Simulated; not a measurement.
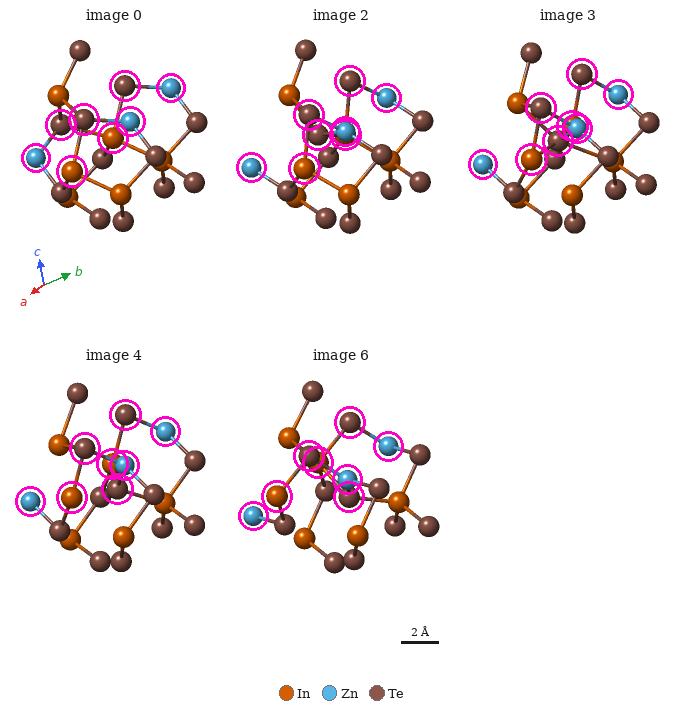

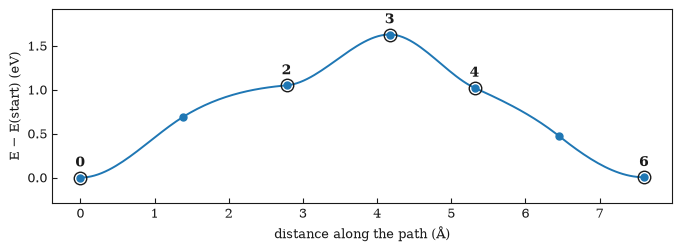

A search for the minimum-energy path of a defect cell of composition Zn₂In₄Te₇ with a Te vacancy (13 atoms in the cell) by the nudged elastic band. Images are numbered from 0 (start) to 6 (end). Style: ball-and-stick. Shown: the atoms within 5.6 Å of the middle of the path, slightly off an axis. The atoms that move most are ringed. Bonds to atoms that aren't drawn are left out.

Level of theory: DFT, PAW plane waves, PBEsol. Set-up: plane-wave cutoff 420 eV; k-point mesh 3 × 3 × 1; cold smearing 0.0403 eV; 5 movable images; climbing image; force threshold 0.1 eV/Å; iteration limit 40.

**What happens along the path, and what is the barrier?**

The two ends have nearly the same energy, and the highest point, image 3, lies 1.63 eV above the start. A Te atom travels furthest, 3.94 Å from end to end, along [1 3 −1], on a path that bends up to 0.96 Å away from the straight line. At the highest image its nearest neighbour (Zn) is 2.64 Å away, against 2.58 Å at the start, and the surrounding atoms stand up to 1.25 Å off the mean of their end positions. The band converged in 20 iterations. The largest component of the band force went from 340 to 0.051 eV/Å. The climbing image converged on the top of the path. Its curvatures weren't checked. The force threshold of 0.1 eV/Å is loose, so the barrier is approximate.

Limits of the set-up: the periodic images lie only 6.1 Å apart, so the values are limited by the cell's size.

The run took 16 min on 4 threads of Intel(R) Xeon(R) Platinum 8488C (Sapphire Rapids), on a shared host, peak memory 2.3 GiB.
